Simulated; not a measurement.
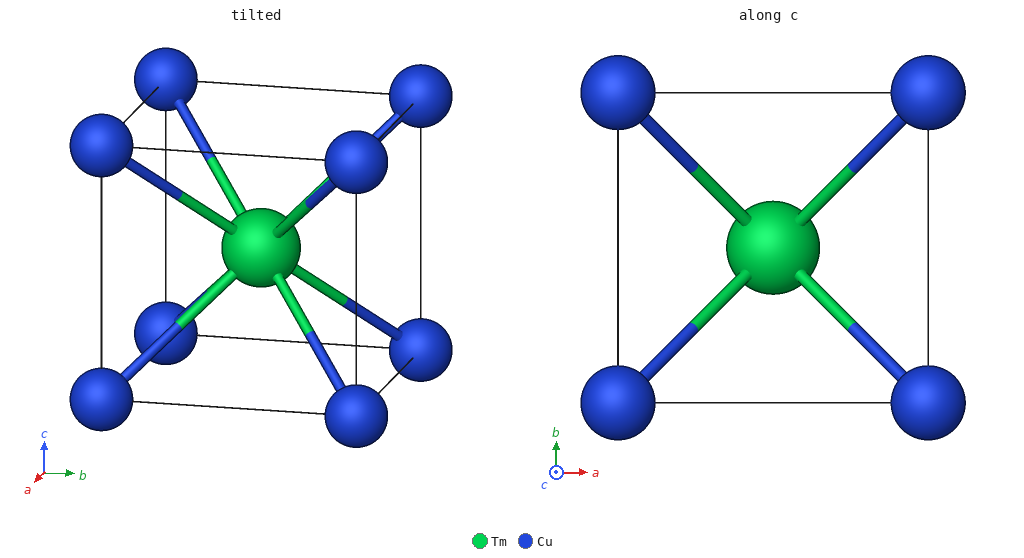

Ball-and-stick representation of a periodic structure, projected slightly off an axis and along the c axis. The parallelepiped is the conventional unit cell.

Cell parameters: a = 3.06 Å, b = 3.06 Å, c = 3.06 Å, α = 90.00°, β = 90.00°, γ = 90.00°.

Bonds shown: Cu–Tm up to 2.97 Å (cut-off distances).

Q: What composition does the cell have?

A: TmCu. The cell holds 1 Tm, 1 Cu, counting shared atoms by their share.

Q: Give the space group.

A: Pm-3m (No. 221), with Tm on 1b and Cu on 1a.

Q: Which textbook structure type do you recognise?

A: Caesium chloride (CsCl, B2) type.

Q: What lies around Tm?

A: Each Tm has eight Cu in a cubic arrangement at about 2.7 Å.

Q: In how many dimensions do the bonds extend?

A: The bonds build a three-dimensional framework.

The model was built from a structure listed in the Materials Project. The cell was then strained or its atoms displaced on purpose. An electronic-structure calculation with the program was run on it.

At this level of theory the cell isn't at rest (compressed, at 33 GPa), so its distances can differ from those at equilibrium, the more so the softer the solid.

Run time: the run behind this (2 atoms in its input) took 32 s of wall time on one thread of Arm Neoverse V1, with a peak memory of 0.36 GiB. Launch command: `dft run input.yaml --threads 1 --pin off --max-ram 3072MiB --backend cpu --events-out ev --progress --plain --runs-dir out`. The host was shared, so the time is rough. The program was a development build.
